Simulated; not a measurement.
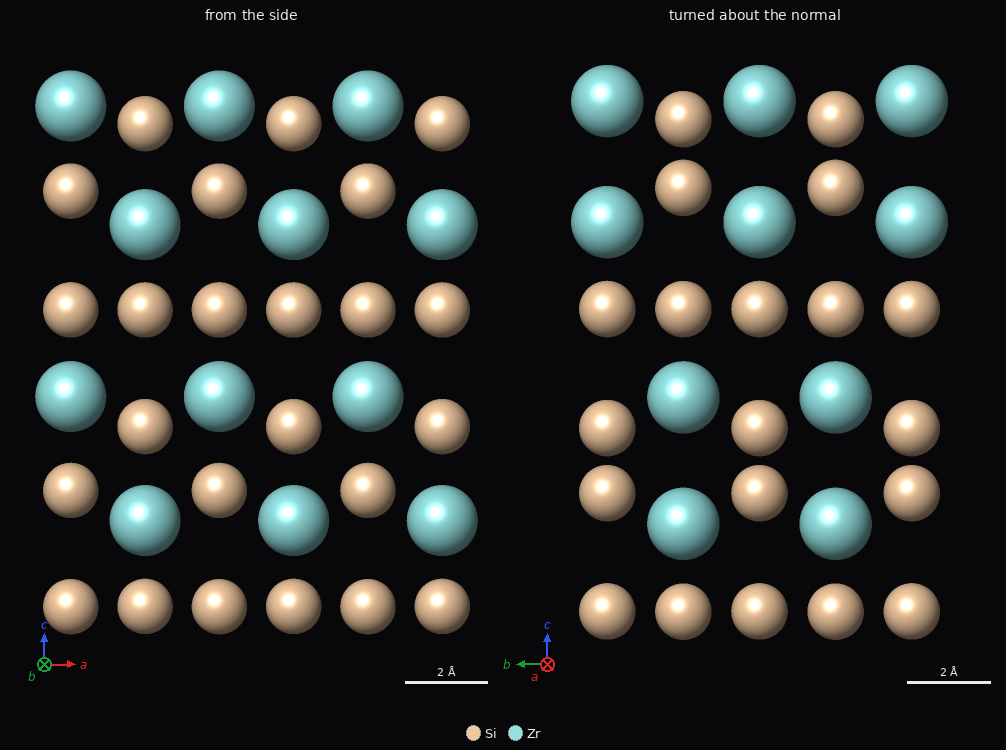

A spheres-only picture of a periodic slab, seen from the side and turned about the normal. The surface normal points up in side views; the vacuum is left out. 3×2 cells are drawn in the plane, with atoms at the edges repeated.

The cell holds 4 Zr, 8 Si. The slab was cut from bulk ZrSi2 (Cmcm).

Question: What is the thickness of the slab?

Answer: About 12 Å from the lowest to the highest atom.

Question: On which plane does the slab lie?

Answer: (0 1 0).

Computed with DFT PBEsol, scalar-relativistic, plane waves, PAW. Settings: E_cut = 420 eV, an 8×8×1 grid in reciprocal space, Gaussian smearing of 0.1 eV, no spin polarisation.

Question: What work functions does the calculation give?

Answer: 3.39 eV at the top and 5.28 eV at the bottom.

The cell started as a structure as deposited in the Crystallography Open Database, from which, or from its relaxed cell, a slab was cut. The atoms were relaxed in a fixed cell with DFT PBEsol, scalar-relativistic, plane waves, PAW, but for six held in place.

Some atoms were held in place while the others relaxed, and force components of up to 0.7 eV/Å remain on the held ones.

A run of the PBEsol relaxation behind this (12 atoms in its input) needed 2.7 min of wall time on one thread of Intel Xeon 6975P-C (Granite Rapids), with a peak memory of 0.77 GiB. Launch command: `dft run input.yaml --threads 1 --pin off --max-ram 2560MiB --backend cpu --events-out ev --progress --plain --runs-dir out`. The host was shared, and the program was a development build.
